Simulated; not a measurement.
The calculation's input:

```
crystal:
  lattice:
    - [3.5160579541, 0.0, 0.0]
    - [0.0, 3.5160579541, 0.0]
    - [0.0, 0.0, 12.9870915121]
  atoms:
    - { symbol: Ge, position: [0.0, 0.0, 0.5] }
    - { symbol: Ge, position: [0.5, 0.5, 0.0] }
    - { symbol: S, position: [0.0, 0.5, 0.8903888682] }
    - { symbol: S, position: [0.0, 0.5, 0.3903888682] }
    - { symbol: S, position: [0.5, 0.0, 0.6096111318] }
    - { symbol: S, position: [0.5, 0.0, 0.1096111318] }
basis:
  ecutwfc: 420
kpoints:
  mp_grid: { grid: [8, 8, 2] }
hamiltonian:
  xc: pbe
scf:
  occupations: { method: fixed }
output:
  forces: true
  stress: true
  eigenvalues: true
  write_density: true
  write_potential: true
  elf: true
  volumetric_format: npy
relax:
  adjacent_minimum: "off"
  f_tol: 0.001
  max_steps: 60
  cell: { stress_tol: 0.01 }
```

Command:

```sh
dft run input.yaml --threads 2 --pin off --max-ram 7168MiB --backend cpu --events-out ev --progress --plain --runs-dir out
```

Below, planes, directions and counts refer to the conventional cell (a = 3.52 Å, b = 3.52 Å, c = 12.99 Å, α = 90.00°, β = 90.00°, γ = 90.00°).

The fields are those of the run's last geometry, not of the input's.

Space group P4₂/nmc; a structure from a database of computed crystals, not necessarily the ambient phase.

The calculation used DFT PBE, scalar-relativistic, plane waves, PAW.

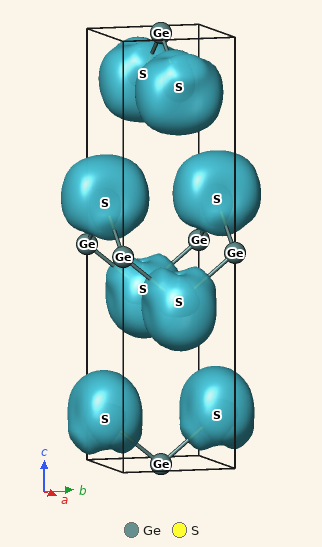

GeS2. Isosurface of the ELF at 0.7 (cyan), seen slightly off an axis. Core shells and regions of very low density are left out. Sticks mark near contacts.

Core electrons are frozen (PAW), and the valence fields are smoothed inside the atomic spheres.

**Describe the localisation domains.**

The ELF exceeds this value in four regions on S in which the atom's valence shell and bonds are merged, counted in one cell of 6 atoms. Regions shared between cells count once. Profiles from the grid: Ge–S (2.26 Å): the ELF peaks at about 0.85 in the valence shell of S, 0.9 Å from its nucleus, and is about 0.75 at the midpoint.

**Does the calculation give a band gap?**

It is gapped, with a Kohn–Sham gap of 1.1 eV on the k-point mesh, an upper bound to the gap of this method.

Timing: a run of the PBE cell relaxation behind this (6 atoms in its input) took 18 s of wall time on 2 threads of Intel Xeon Platinum 8488C (Sapphire Rapids), with a peak memory of 0.52 GiB. The host was shared with other jobs. The program was a development build.
